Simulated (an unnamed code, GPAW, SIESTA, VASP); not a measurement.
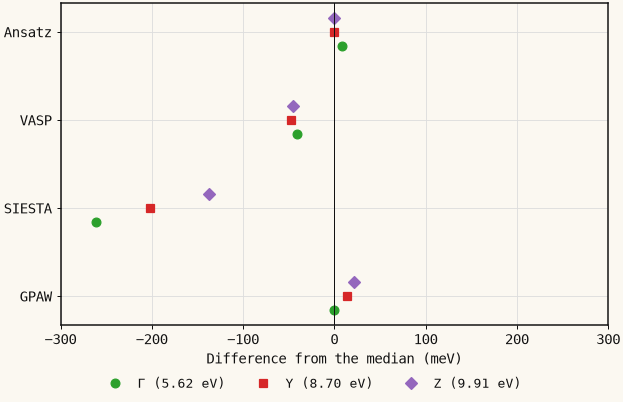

Lowest conduction level at each named k point, counted from the valence-band top at T, for MgF₂, space group Amm2 (No. 38), 3 atoms in the primitive cell; a = 3.24 Å, b = 3.77 Å, c = 3.77 Å, α = 44.09°, β = 90.00°, γ = 90.00°. Four programs ran PBE (no spin polarisation, no spin-orbit coupling) on the same cell and 8×10×10 k mesh. The plot shows each result less the median of the plane-wave runs, which the legend gives. In reduced coordinates of the cell that was run, Y is (0, −0.5, −0.5), Z is (−0.5, 0, 0) and T is (−0.5, −0.5, −0.5).

Question: What spread should one expect between these programs?

Answer: The plane-wave programs (unnamed code, GPAW and VASP) agree within 67 meV at these points; their potentials differ as well, also in the shells treated as valence. SIESTA departs by up to −261 meV (at Γ). At a point that isn't plotted the departure is larger: +484 meV for SIESTA at S.

| program | kind | valence electrons | Γ (eV) | Y (eV) | Z (eV) |
| --- | --- | --- | --- | --- | --- |
| GPAW | plane waves | 24 | 5.615 | 8.710 | 9.936 |
| SIESTA | local basis | 24 | 5.354 | 8.494 | 9.777 |
| VASP | plane waves | 16 | 5.575 | 8.649 | 9.869 |
| unnamed code | plane waves | 24 | 5.624 | 8.697 | 9.915 |

Settings. GPAW PAW data sets (gpaw-data 1.2.1), 800 eV cutoff, Fermi-Dirac smearing of 0.05 eV (GPAW 26.7.0). PseudoDojo 0.4 standard (PBE files), DZP (energy shift 0.002 Ry) basis, Fermi-Dirac smearing of 0.05 eV (SIESTA). VASP PAW PBE potentials, release 64 (Mg, F), 520 eV cutoff, Fermi-Dirac smearing of 0.05 eV (VASP 6.6.1). Unnamed-code PAW, 420 eV cutoff, Fermi-Dirac smearing of 0.05 eV (unnamed code).

LDA, GGA and most meta-GGA functionals understate gaps. The usual form of MgF2 is rutile. SIESTA: the basis of atomic orbitals isn't converged, which shifts gaps and empty levels.

Time and hardware:

- unnamed code: 3.5 s of wall time on 2 threads of an Arm Neoverse V1, started by `dft run input.yaml --threads 2 --pin off --max-ram 5120MiB --backend cpu --events-out ev --progress --plain --runs-dir out`.
- GPAW: 1 thread of an Arm Neoverse V1, started by `OMP_NUM_THREADS=1 python run.py`.
- VASP: 1 core of an Intel Xeon 6975P-C (Granite Rapids), started by `mpirun -np 1 vasp_std > vasp.out`.
- SIESTA: 1 thread of an Intel Xeon Platinum 8259CL (Skylake/Cascade Lake), started by `siesta MgF2.fdf > MgF2.out 2>&1`.

Timed once on a shared host, so it is rough. A time includes anything else that the run computed. The unnamed code was a development build.
